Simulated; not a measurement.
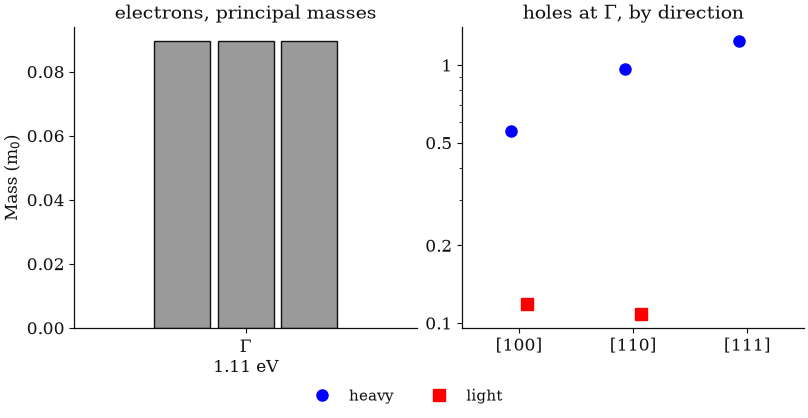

Effective masses at the band extrema of zincblende ZnSe, space group F-43m (No. 216), 2 atoms in the primitive cell, in a cell relaxed beforehand (cubic a = 5.633 Å), in units of the free-electron mass, from finite differences of the levels. Left, the three principal masses of each conduction valley, with its energy above the valence top; right, the masses of the bands that meet at the valence top. The light hole along [111] is left out. Each mass comes from the mean inverse mass of a pair of spin states, which spin-orbit coupling splits away from the extremum where the crystal has no centre of inversion.

Level of theory: PBEsol, built-in PAW set, spin-orbit coupling, no magnetisation, 8×8×8 k mesh, 420 eV cutoff, fixed occupations.

Hole masses: heavy 0.553 and light 0.118 along [100], heavy 1.24 along [111].

Estimate the light-hole mass along [111] from the Luttinger form.

Answer. Along [100] the inverse masses are γ1 ∓ 2γ2, so γ1 = 5.14 and γ2 = 1.67. Along [111] they are γ1 ∓ 2γ3 and add up to 2γ1, which gives a light mass of 0.106. The run gives 0.106, and γ3 = 2.17.

What are the masses of the lowest valley?

Answer. It lies at Γ, 1.11 eV above the valence top, and is isotropic with m* = 0.0895.

Not shown: a further valence band at Γ, 0.387 eV under the top.

The PAW data sets were made with another functional. LDA, GGA and most meta-GGA functionals understate gaps. An understated gap makes light masses too light.

Run time: the run behind this (2 atoms in its input) took 20 s (wall time) on one thread of Arm Neoverse V2, with a peak memory of 0.38 GiB. Command: `dft run input.yaml --threads 1 --pin off --max-ram 3072MiB --backend cpu --events-out ev --progress --plain --runs-dir out`. The host was shared, and the program was a development build.
